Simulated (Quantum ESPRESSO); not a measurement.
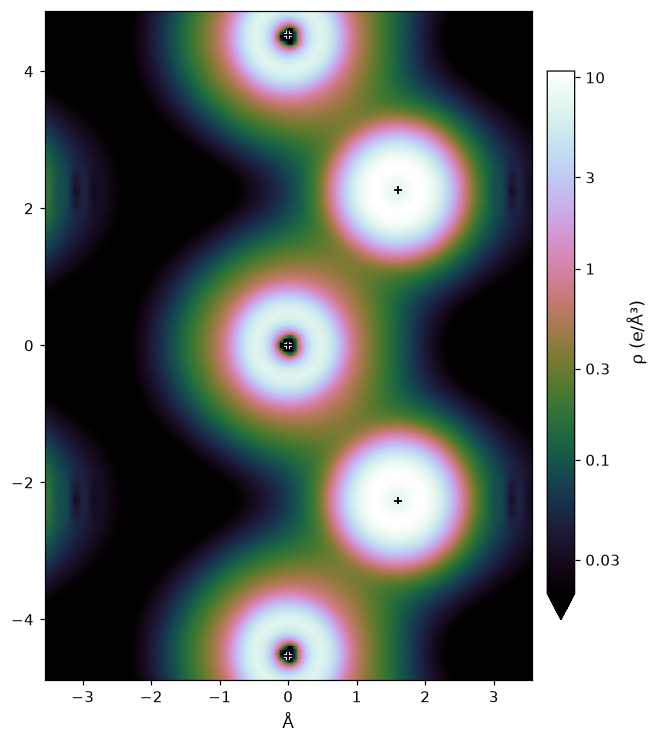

The valence charge density (pseudo) on a plane through atoms (crosses mark nuclei in the plane).

All numbers below come from Quantum ESPRESSO, Kohn-Sham DFT of a periodic cell, r2SCAN, SG15 PBE 1.2.

Candidates:
A. Pd, a = 3.89 Å, b = 3.89 Å, c = 3.89 Å, α = 90.00°, β = 90.00°, γ = 90.00°. Space group Fm-3m.
B. CdTe, a = 6.41 Å, b = 6.41 Å, c = 6.41 Å, α = 90.00°, β = 90.00°, γ = 90.00°. Space group F-43m.

### Which system is this?

Candidate B: CdTe on the (101) plane of the conventional cell, which holds Te and Cd. Cd–Te (2.78 Å): ρ at the midpoint is about 0.37 e/Å³.

Cost: of two timed runs behind this (r2SCAN band structure), the shorter took 2.6 min of wall time and the longer 6.8 min, on 1 to 2 threads or MPI ranks of Arm Neoverse V1. The hosts were shared, so the times are rough. The version of Quantum ESPRESSO was 7.5.
